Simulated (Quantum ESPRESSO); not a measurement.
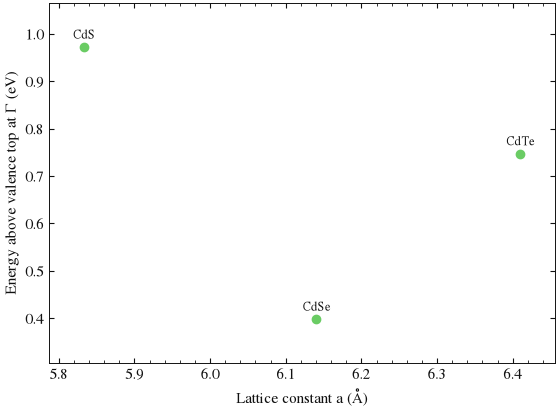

Lowest conduction level at Γ, counted from the valence-band top at Γ, for three zincblende crystals against the lattice constant, each in its database cell. All by Quantum ESPRESSO with PBEsol, without spin-orbit coupling, no moments; potentials: GBRV 1.5 PBEsol.

How does the value at Γ change from S to Te?

CdS 0.97, CdSe 0.40 and CdTe 0.75 eV: it doesn't move in one direction down the group.

| compound | a (Å) | k mesh | Γ (eV) |
| --- | --- | --- | --- |
| CdS | 5.833 | 8×8×8 | 0.97 |
| CdSe | 6.141 | 8×8×8 | 0.40 |
| CdTe | 6.410 | 7×7×7 | 0.75 |

LDA, GGA and most meta-GGA functionals understate gaps. Spin-orbit coupling is left out, which matters for Te and Se. The usual form of CdS is wurtzite, though both occur. The usual form of CdSe is wurtzite, though both occur. The cells aren't all at rest for this functional, so they lie at different pressures.

Time and hardware: 3 timed runs behind this (PBEsol single point; inputs of 2 atoms) took 14 to 15 s of wall time each, on 2 MPI ranks of Arm Neoverse V2. The hosts were shared with other jobs. The version of Quantum ESPRESSO was 7.5.
